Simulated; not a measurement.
System: MgO, space group P6_3/mmc (No. 194).

Input file:
```
crystal:
  lattice:
    - [3.4265760577, 0.0, 0.0]
    - [-1.7132880288, 2.9675019139, 0.0]
    - [0.0, 0.0, 4.1125883338]
  atoms:
    - { symbol: Mg, position: [0.6666666667, 0.3333333333, 0.75] }
    - { symbol: Mg, position: [0.3333333333, 0.6666666667, 0.25] }
    - { symbol: O, position: [0.6666666667, 0.3333333333, 0.25] }
    - { symbol: O, position: [0.3333333333, 0.6666666667, 0.75] }
basis:
  ecutwfc: 420
kpoints:
  mp_grid: { grid: [12, 12, 6] }
hamiltonian:
  xc: lda
scf:
  occupations: { method: fixed }
output:
  eigenvalues: true
phonons:
  method: dfpt
  dielectric: true
  rigid_motions: translations
  eigenvectors: true
```

Launched with:
```bash
dft run input.yaml --threads 1 --pin off --max-ram 3072MiB --backend cpu --events-out ev --progress --plain --runs-dir out
```

Computed with an electronic-structure code: optical phonons of an insulator on the approach to the zone centre along x, y and z with the field of polar modes, imaginary frequencies are negative; plane waves with PAW datasets. Level: LDA, no spin polarisation.

- wave cutoff: 420 eV
- k mesh: 12×12×6
- occupations: fixed
- pressure: 3 GPa

What does the calculation give for the polar optical modes, transverse and longitudinal, for each direction of approach to the zone centre?

Along x the polar lines lie at 412.9, 529.9, 730.3 cm⁻¹; along y the polar lines lie at 412.9, 529.9, 730.3 cm⁻¹; along z the polar lines lie at 529.9, 701.7 cm⁻¹ (lines above 2 % of the strongest).

```tsv
at	frequency (cm⁻¹)	degeneracy	dipole strength ((D/Å)²/amu)
x	298.0	2	0
x	412.9	1	19
x	428.7	1	0
x	529.9	1	14.8
x	540.9	2	0
x	567.5	1	0
x	730.3	1	14.8
y	298.0	2	0
y	412.9	1	19
y	428.7	1	0
y	529.9	1	14.8
y	540.9	2	0
y	567.5	1	0
y	730.3	1	14.8
z	298.0	2	0
z	428.7	1	0
z	529.9	2	29.6
z	540.9	2	0
z	567.5	1	0
z	701.7	1	19
```

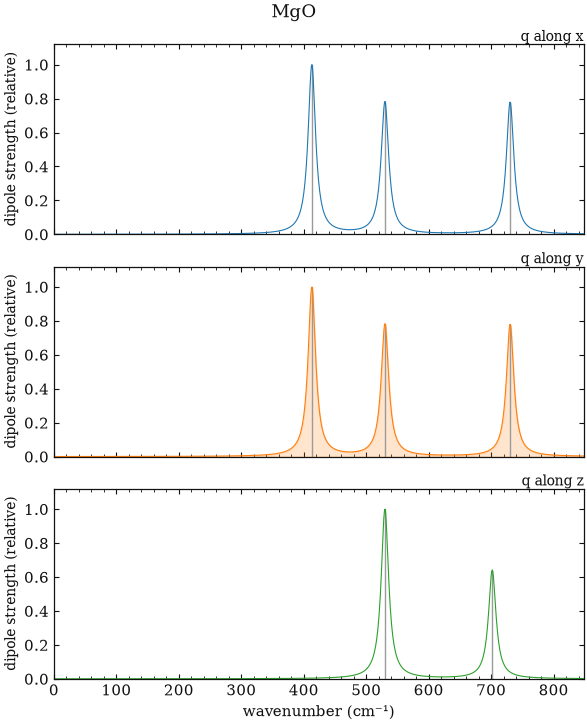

Lines are broadened by Lorentzians of 15 cm⁻¹ full width; each panel is scaled to its strongest line.

The LDA phonon run behind this took 2.2 min (wall time) on one thread of Intel Xeon Platinum 8488C (Sapphire Rapids), with a peak memory of 1.1 GiB. The host was shared with other jobs. The program was a development build.
